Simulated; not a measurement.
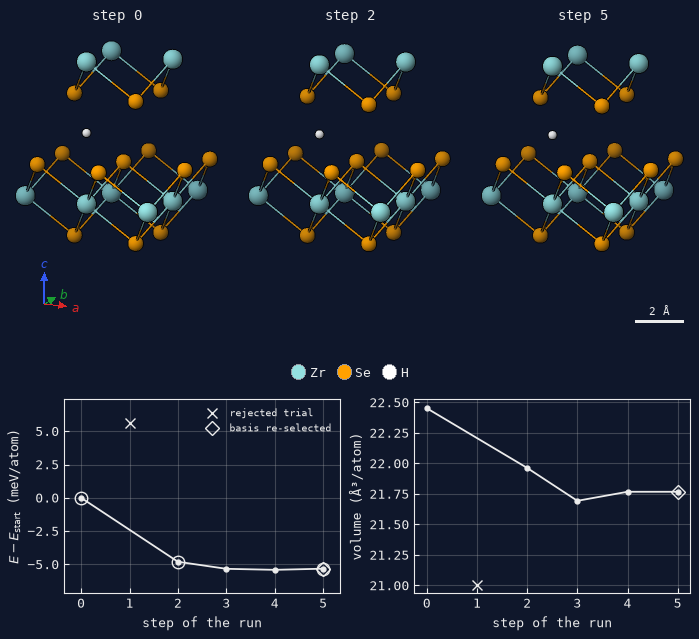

Frames of a relaxation of a crystal of Zr$_{4}$HSe$_{8}$ (set up in P-3m1) (coarse preliminary run), marked on the history of the run. The picture is a ball-and-stick view of the atoms within 5.0 Å of the atom that moves most (axes of the cell of the calculation), seen slightly off an axis.

Case: 1 H put on empty site 1 of 4 host cells, relaxed.

Level of theory: DFT PBE+D3(BJ), scalar-relativistic, plane waves, PAW.

The input:
```yaml
crystal:
  lattice:
    - [7.4722426138, 1.0e-10, 0.0]
    - [-3.736121307, 6.4711519268, 0.0]
    - [0.0, 0.0, 6.0363398387]
  atoms:
    - { symbol: Zr, position: [0.0, 0.0, 0.0] }
    - { symbol: Zr, position: [0.0, 0.5, 0.0] }
    - { symbol: Zr, position: [0.5, 0.0, 0.0] }
    - { symbol: Zr, position: [0.5, 0.5, 0.0] }
    - { symbol: Se, position: [0.1666666667, 0.3333333333, 0.2648971153] }
    - { symbol: Se, position: [0.1666666667, 0.8333333333, 0.2648971153] }
    - { symbol: Se, position: [0.6666666667, 0.3333333333, 0.2648971153] }
    - { symbol: Se, position: [0.6666666667, 0.8333333333, 0.2648971153] }
    - { symbol: Se, position: [0.3333333333, 0.1666666667, 0.7351028847] }
    - { symbol: Se, position: [0.3333333333, 0.6666666667, 0.7351028847] }
    - { symbol: Se, position: [0.8333333333, 0.1666666667, 0.7351028847] }
    - { symbol: Se, position: [0.8333333333, 0.6666666667, 0.7351028847] }
    - { symbol: H, position: [0.0, 0.0, 0.5] }
basis:
  ecutwfc: 420
kpoints:
  mp_grid: { grid: [3, 3, 4] }
hamiltonian:
  xc: pbe
  dispersion: d3bj
scf:
  occupations: { method: gaussian, width: 0.1 }
output:
  forces: true
  stress: true
  eigenvalues: true
relax:
  adjacent_minimum: "off"
  f_tol: 0.0325
  max_steps: 70
  cell: { stress_tol: 0.24 }
```

Command:
```bash
dft run input.yaml --threads 2 --pin off --max-ram 5120MiB --backend cpu --events-out ev --progress --plain --runs-dir out
```

Describe the path.

Answer. The largest moves relative to the cell, 0.059 Å, are those of Se5, Se6, Se8, Se9, Se11 and Se12. Se5 goes roughly along +c. H and Zr stay in place. Cell: a = b 7.472 → 7.473 Å (0.0 %), c 6.036 → 5.851 Å (−3.1 %). Volume −3.0 %. Some distances before and after: Zr1–Se11 2.685 → 2.700 Å. The space group stays P-3m1 (No. 164). After 3 accepted moves (5 points after the start) the energy has fallen by 5.3 meV per atom. The largest force component goes from 0.19 to 0.011 eV/Å. The pressure goes from −0.22 to −0.08 GPa. The line search rejected the trial step at point 1 of the run, counted from 0. At 1 point the geometry stayed and the basis and grid were re-selected for the new cell (energy shift of 0.1 meV per atom at most each time). Energy changes below include the shifts from bases selected anew. From step 0 to 2: Se atoms move most (0.05 Å), volume −2.2 %, energy −4.8 meV per atom. From step 2 to 5: volume −0.9 %, energy −0.5 meV per atom.

```json
{"step": "0", "E − E(0), meV/atom": "0.00", "largest force component, eV/Å": "0.1945", "pressure, GPa": "-0.22", "volume, Å³/atom": "22.452", "note": ""}
{"step": "1", "E − E(0), meV/atom": "5.62", "largest force component, eV/Å": "0.5203", "pressure, GPa": "-0.01", "volume, Å³/atom": "21.008", "note": "rejected"}
{"step": "2", "E − E(0), meV/atom": "-4.80", "largest force component, eV/Å": "0.0128", "pressure, GPa": "-0.32", "volume, Å³/atom": "21.963", "note": ""}
{"step": "3", "E − E(0), meV/atom": "-5.33", "largest force component, eV/Å": "0.0485", "pressure, GPa": "-0.06", "volume, Å³/atom": "21.694", "note": ""}
{"step": "4", "E − E(0), meV/atom": "-5.41", "largest force component, eV/Å": "0.0106", "pressure, GPa": "-0.07", "volume, Å³/atom": "21.768", "note": ""}
{"step": "5", "E − E(0), meV/atom": "-5.32", "largest force component, eV/Å": "0.0106", "pressure, GPa": "-0.08", "volume, Å³/atom": "21.768", "note": "same geometry, new basis"}
```

The PBE+D3(BJ) cell relaxation behind this (13 atoms in its input) took 58 s of wall time on 2 threads of Arm Neoverse V2, with a peak memory of 0.82 GiB. The machine was shared, and the program was a development build.
